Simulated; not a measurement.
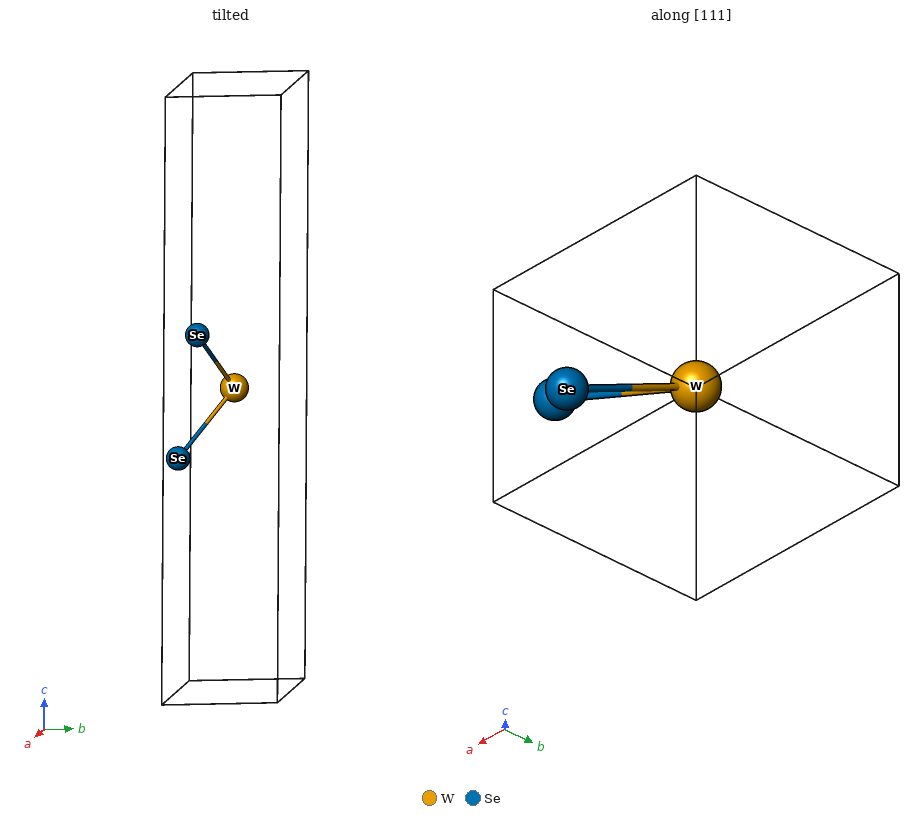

We look at a ball-and-stick model of the crystal slightly off an axis and along [111]. The cell (the run's own, in a reduced setting) is outlined; an atom on or near a face, edge or corner is repeated at each equivalent position. Cell: a = 3.717 Å, b = 3.594 Å, c = 17.691 Å, α = 92.28°, β = 91.60°, γ = 124.42°.

Formula: WSe2. With Z = 1, the cell contains 1 W, 2 Se. W is coordinated by six Se in a distorted trigonal prismatic arrangement at about 2.6 to 2.9 Å. The neighbours of Se are three W in a trigonal pyramidal arrangement at about 2.6 to 2.9 Å. Some metal-metal contacts may not be counted. The contacts within bonding distance build WSe2 layers parallel to (001).

It goes back to a structure listed in the Materials Project. The cell was then strained or its atoms displaced on purpose. A calculation with the program used it as input.

At this level of theory the run's own cell isn't at rest (stretched, at -8 GPa and forces up to 3.1 eV/Å), so its distances can differ from those at equilibrium, the more so the softer the solid.

Timing: the PBEsol single point behind this (3 atoms in its input) needed 29 s of wall time on 2 threads of Arm Neoverse V2, with a peak memory of 0.82 GiB. Launch command: `dft run input.yaml --threads 2 --pin off --max-ram 5120MiB --backend cpu --events-out ev --progress --plain --runs-dir out`. The host was shared with other jobs. The program was a development build.
